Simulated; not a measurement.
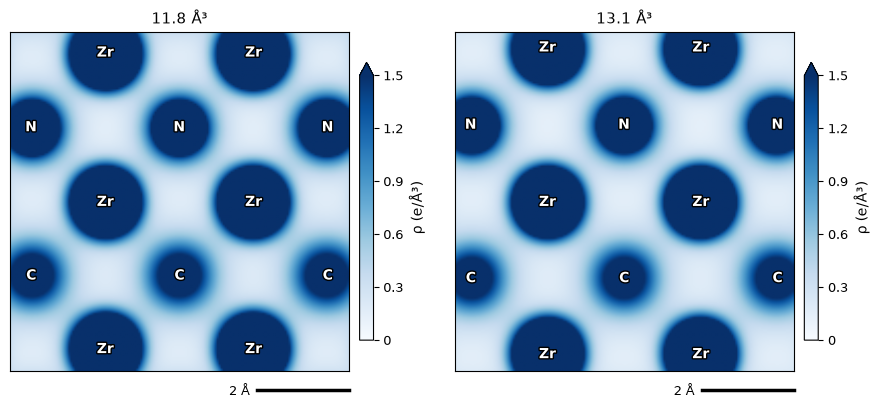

Zr$_{2}$CN. The valence electron density of cells scaled evenly to different volumes (given per atom above each panel), on the (011) plane of each (indices in the axes of the cell below), at one length scale and on one colour scale.

A structure from a database of computed crystals, not necessarily the ambient phase.

All numbers below come from Kohn-Sham DFT of a periodic cell, LDA, built-in PAW.

In a PAW calculation such maps are meaningful between the atoms, not at the nuclei.

The largest cell:

```yaml
crystal:
  lattice:
    - [3.33326, 0.00000, 0.00000]
    - [-1.66663, 0.96223, 5.44332]
    - [1.66663, -2.88669, 0.00000]
  atoms:
    - { symbol: Zr, position: [0.25093, 0.75280, 0.25093] }
    - { symbol: Zr, position: [0.74907, 0.24720, 0.74907] }
    - { symbol: N, position: [0.50000, 0.50000, 0.50000] }
    - { symbol: C, position: [0.00000, 0.00000, 0.00000] }
```

| volume (Å³/atom) | Zr–C contact in the plane (Å) | ρ at its midpoint (e/Å³) | pressure (GPa) | 
| --- | --- | --- | --- |
| 11.83 | 2.270 | 0.520 | 5.4 | 
| 12.59 | 2.318 | ? | ? | 
| 13.09 | 2.348 | 0.449 | −18.3 | 

Estimate the missing row, and compare with the calculation.

Answer. Over the known rows ln ρ falls by 1.88 per Å of Zr–C distance (the line through the two), which gives 0.475 e/Å³ at 2.318 Å; the calculation gives 0.476 e/Å³. For the pressure, a straight line in volume between the neighbouring rows gives −8.9 GPa; the calculation gives −10.3, lower because pressure rises ever faster on compression.

Cost: 3 timed runs behind this (LDA single point; inputs of 4 atoms) took 3.3 to 3.6 s of wall time each, on 2 threads of Intel Xeon Platinum 8259CL (Skylake/Cascade Lake). Launch command: `dft run input.yaml --threads 2 --pin off --max-ram 5632MiB --backend cpu --events-out ev --progress --plain --runs-dir out`. The hosts were shared, and the program was a development build.
